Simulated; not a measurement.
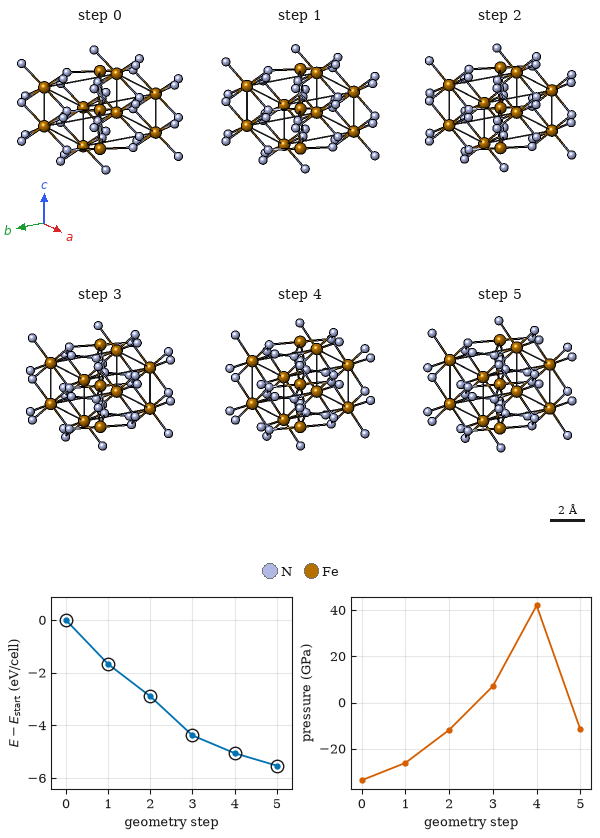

Frames of a relaxation of solid FeN2 (a generated structure, set up in Pnnm) (coarse preliminary run), marked on the history of the run. The picture is a ball-and-stick view of the cell of the calculation, seen from a free direction.

Case: Os → Fe, Sb → N on all its sites, cell and atoms relaxed.

Computed with an electronic-structure code, DFT r2SCAN, scalar-relativistic, plane waves, PAW. Set-up: plane-wave cutoff 500 eV; k-point mesh 4 × 4 × 8; occupations gaussian; smearing width 0.1 eV; collinear spin; cell and atoms relaxed; force threshold 0.05 eV/Å; at most 60 steps.

Question: Describe the path.

Answer: The run was cut off at its time limit before the relaxation converged, so the last structure is only a point on the way. Over 5 geometry steps the energy falls by 5.528 eV per cell of the calculation. The largest force component goes from 1 to 1.4 eV/Å. The pressure goes from −33.64 to −11.64 GPa. The largest moves relative to the cell, 0.26 Å, are those of N atoms. Fe stays in place. The volume changes by −11.5 %, with a 4.497 → 3.814 Å (−15.2 %), b 5.067 → 4.664 Å (−8.0 %), c 2.444 → 2.769 Å (+13.3 %). Among the contacts that change: N–N 2.173 → 1.422 Å, Fe–Fe 2.444 → 2.769 Å, Fe–N 2.013 → 1.977 Å, Fe–N 1.994 → 1.981 Å. New near contacts form, among them: N–N (2.17 → 1.42 Å). Among the angles between lasting bonds that change: Fe–N–Fe 128.0° → 113.8°, N–Fe–N 105.2° → 91.1°, N–Fe–N 74.8° → 88.9°. The space group stays Pnnm (No. 58). Cost: 6.4 min on 1 thread of Arm Neoverse V1, on a shared host, peak memory 0.58 GiB. From step 0 to 1: N atoms move most (0.04 Å), volume −6.5 %, energy −1.672 eV per cell of the calculation. From step 1 to 2: N atoms move most (0.05 Å), volume −6.9 %, energy −1.225 eV per cell of the calculation. From step 2 to 3: N atoms move most (0.09 Å), volume −5.9 %, energy −1.485 eV per cell of the calculation. From step 3 to 4: N atoms move most (0.14 Å), volume −4.4 %, energy −0.672 eV per cell of the calculation. From step 4 to 5: N atoms move most (0.06 Å), volume +13.0 %, energy −0.474 eV per cell of the calculation.
